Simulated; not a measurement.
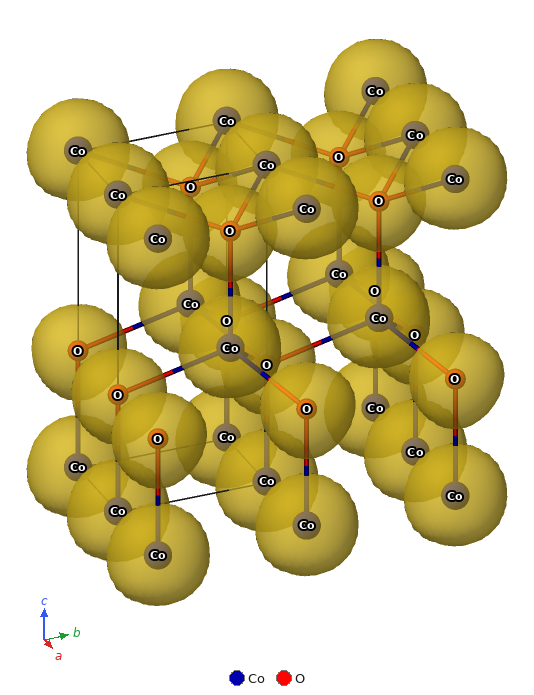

Figure. CoO. Isosurface of the valence charge density (pseudo) at 1 e/Å³ (yellow), seen slightly off an axis. Sticks mark near contacts.

Space group P6₃mc; a structure from a database of computed crystals, not necessarily the ambient phase; computed pressure about −3 GPa in this cell; the program warned that a starting moment wasn't kept; spin-polarised.

Level of theory: Kohn-Sham DFT of a periodic cell, PBEsol, built-in PAW.

In a PAW calculation such maps are meaningful between the atoms, not at the nuclei.

Question: How is the density connected at this value?

Answer: At this value the density breaks into separate islands; it holds about 80 % of the electrons treated as valence (semicore included). It bridges none of the near contacts. It is pinched off along the sampled Co–O (1.89 Å) and Co–O (1.93 Å) contacts. On the grid the lowest density along these lines, outside the cores, is 0.81 e/Å³ (Co–O, 1.89 Å) and 0.7 e/Å³ (Co–O, 1.93 Å).

A run of the PBEsol single point behind this (4 atoms in its input) took 24 s of wall time on one thread of Intel Xeon at 2.3 GHz, with a peak memory of 0.47 GiB. The host was shared, so the time is rough. The program was a development build.
